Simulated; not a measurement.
Consider Mo2N (slab).

Input

```
crystal:
  lattice:
    - [4.2534411082, 0.0, 0.0]
    - [0.0, 4.2534411082, 0.0]
    - [0.0, 0.0, 27.2156441886]
  atoms:
    - { symbol: Mo, position: [0.5, 0.5, 0.275576795] }
    - { symbol: "N", position: [0.5, 0.0, 0.2787281984] }
    - { symbol: Mo, position: [0.0, 0.0, 0.2818796017] }
    - { symbol: Mo, position: [0.0, 0.5, 0.3493340622] }
    - { symbol: "N", position: [0.5, 0.5, 0.3524854656] }
    - { symbol: Mo, position: [0.5, 0.0, 0.3556368689] }
    - { symbol: Mo, position: [0.0, 0.0, 0.4230913294] }
    - { symbol: "N", position: [0.0, 0.5, 0.4262427328] }
    - { symbol: Mo, position: [0.5, 0.5, 0.4293941361] }
    - { symbol: Mo, position: [0.5, 0.0, 0.4968485967] }
    - { symbol: "N", position: [0.0, 0.0, 0.5] }
    - { symbol: Mo, position: [0.0, 0.5, 0.5031514033] }
    - { symbol: Mo, position: [0.5, 0.5, 0.5706058639] }
    - { symbol: "N", position: [0.5, 0.0, 0.5737572672] }
    - { symbol: Mo, position: [0.0, 0.0, 0.5769086706] }
    - { symbol: Mo, position: [0.0, 0.5, 0.6443631311] }
    - { symbol: "N", position: [0.5, 0.5, 0.6475145344] }
    - { symbol: Mo, position: [0.5, 0.0, 0.6506659378] }
    - { symbol: Mo, position: [0.0, 0.0, 0.7181203983] }
    - { symbol: "N", position: [0.0, 0.5, 0.7212718016] }
    - { symbol: Mo, position: [0.5, 0.5, 0.724423205] }
basis:
  ecutwfc: 420
kpoints:
  mp_grid: { grid: [8, 8, 1] }
hamiltonian:
  xc: pbe
scf:
  occupations: { method: gaussian, width: 0.1 }
output:
  forces: true
  eigenvalues: true
  write_density: true
  write_potential: true
  elf: true
  volumetric_format: npy
relax:
  adjacent_minimum: "off"
  f_tol: 0.02
  max_steps: 60
efield:
  axis: 3
  dipole_correction: true
  ramp_width: 0.04
```

Launched as:

```sh
dft run input.yaml --threads 2 --pin off --max-ram 5120MiB --backend cpu --events-out ev --progress --plain --runs-dir out
```

The fields are those of the run's last geometry, not of the input's.

Computed without spin polarisation.

All numbers below come from DFT PBE, scalar-relativistic, plane waves, PAW.

> Predict the valence pseudo-density and electron localisation function between the atoms.

Mo–Mo (2.71 Å): ρ at the midpoint is about 0.42 e/Å³; the ELF is about 0.40 at the midpoint.
Mo–N (2.08 Å): ρ is about 0.73 e/Å³ halfway; the ELF peaks at about 0.80 in the valence shell of N, 0.6 Å from its nucleus, and is about 0.20 at the midpoint.
Mo–N (2.13 Å): ρ at the midpoint is about 0.64 e/Å³; the ELF peaks at about 0.80 in the valence shell of N, 0.6 Å from its nucleus, and drops to about 0.15 between the two atoms.
Mo–N (2.18 Å): ρ at the midpoint is about 0.61 e/Å³; the ELF peaks at about 0.75 in the valence shell of N, 0.6 Å from its nucleus, and is about 0.20 at the midpoint.

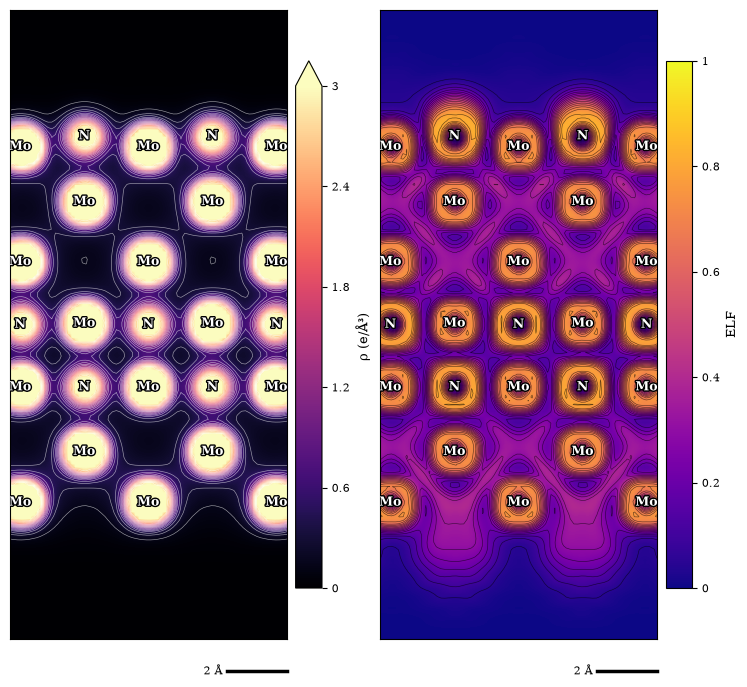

Computed valence pseudo-density and electron localisation function on the (100) plane of the calculation cell, a cut from vacuum to vacuum, in this order. 

In a PAW calculation such maps are meaningful between the atoms, not at the nuclei.

Cost: the PBE relaxation behind this (21 atoms in its input) took 14 min of wall time on 2 threads of Arm Neoverse V2, with a peak memory of 1.8 GiB. The host was shared with other jobs. The program was a development build.
